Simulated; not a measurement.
The structure in question:

```
Ga Sb
1.0
     4.32608    0.00000    0.00000
     0.00000    4.32608    0.00000
     0.00000    0.00000    5.75092
Ga Sb
2 2
Cartesian
  0.0000 0.0000 0.0000
  2.1630 2.1630 2.8755
  0.0000 2.1630 1.4377
  2.1630 0.0000 4.3132
```

> Interpret the file: composition, symmetry and coordination.

The stoichiometry is GaSb. Symmetry: I-4m2 (No. 119), body-centred tetragonal lattice. The cell comprises 2 formula units: 2 Ga, 2 Sb. Around each Ga lie four Sb in a tetrahedral arrangement at 2.60 Å. Sb is coordinated by four Ga in a tetrahedral arrangement at 2.60 Å. The bonds build a three-dimensional framework.

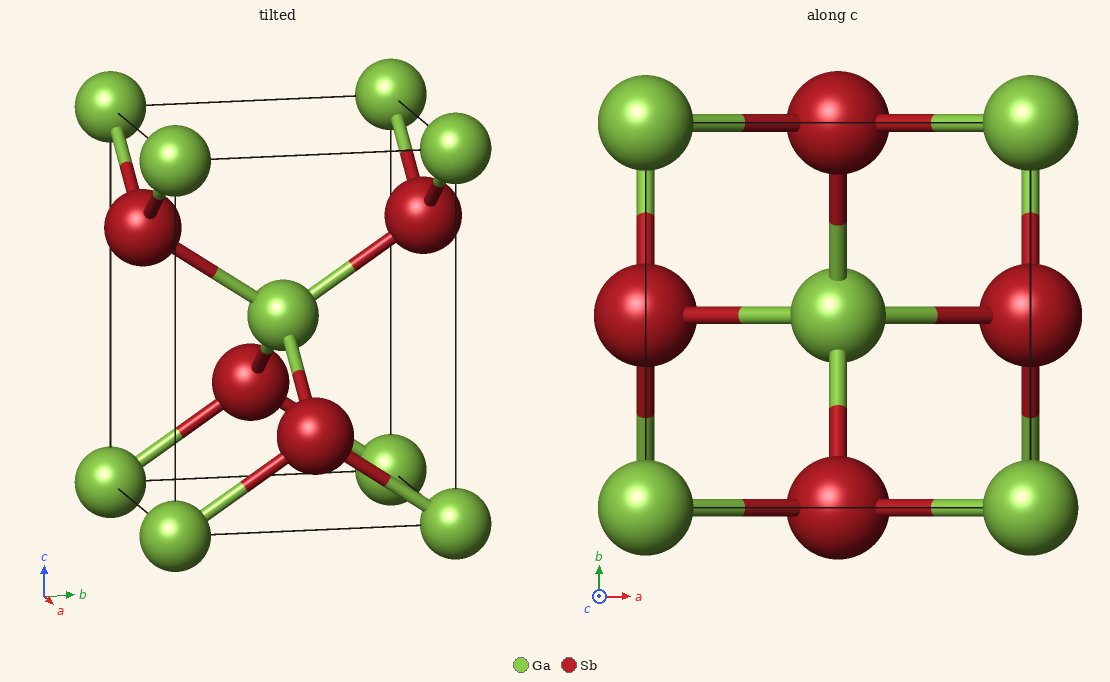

This ball-and-stick model is shown slightly off an axis and along the c axis. Atoms at the boundary of the conventional unit cell (the box) are drawn once for each face, edge or corner they touch.

The cell started as a structure as deposited in the Crystallography Open Database. The cell was then strained or its atoms displaced on purpose. An electronic-structure calculation with the program was run on it.

At this level of theory the run's own cell isn't at rest (compressed, at 4 GPa), so its distances can differ from those at equilibrium, the more so the softer the solid.

Run time: the r2SCAN single point behind this (2 atoms in its input) needed 39 s on one thread of Intel Xeon at 2.5 GHz (Skylake/Cascade Lake), with a peak memory of 0.58 GiB. Launch command: `dft run input.yaml --threads 1 --pin off --max-ram 2560MiB --backend cpu --events-out ev --progress --plain --runs-dir out`. The host was shared, so the time is rough. The program was a development build.
